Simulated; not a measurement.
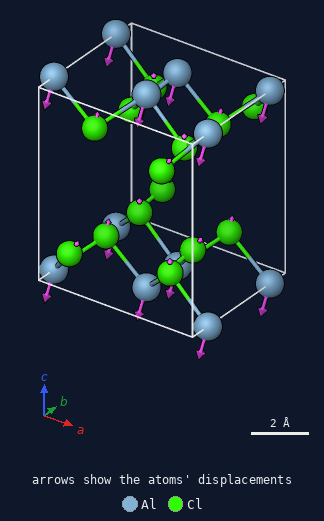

Lattice vibrations of a crystal of AlCl3, space group C2/m (No. 12), at the zone centre. The optical levels lie at 106 (×2), 129, 153, 160 (×2), 167, 183 (×2), 231 (×2), 246 (×2), 289, 290, 292, 299 (×2), 371 (×2), 445 cm⁻¹. One mode is drawn. Displacements are drawn as pink arrows; their common scale and sign are arbitrary. The picture is a ball-and-stick view of the conventional cell (2 times the calculation's cell), seen slightly off an axis. Lengths and directions refer to the drawn axes.

All numbers below come from an electronic-structure code, DFT PBE, scalar-relativistic, plane waves, PAW. Settings: plane-wave cutoff 420 eV; k-point mesh 6 × 6 × 4; occupations fixed; no spin polarisation.

Frequencies are those without the non-analytic (LO–TO) term.

Which of these frequencies is the drawn mode's?

The level at 445 cm⁻¹. This is the B_u mode, the highest optical level, infrared-active by symmetry. The kinetic energy is shared as Al 78 %, Cl 22 %. Its infrared intensity is 6.5 (D/Å)²/amu.

Limits of the set-up: layers or molecules are held without a dispersion correction, so any spacing between them is unreliable.

Time and hardware: the PBE phonon run behind this needed 34 min of wall time on one thread of Intel Xeon at 2.5 GHz (Skylake/Cascade Lake), with a peak memory of 2 GiB. The command was `dft run input.yaml --threads 1 --pin off --max-ram 2560MiB --backend cpu --events-out ev --progress --plain --runs-dir out`. The host was shared, and the program was a development build.
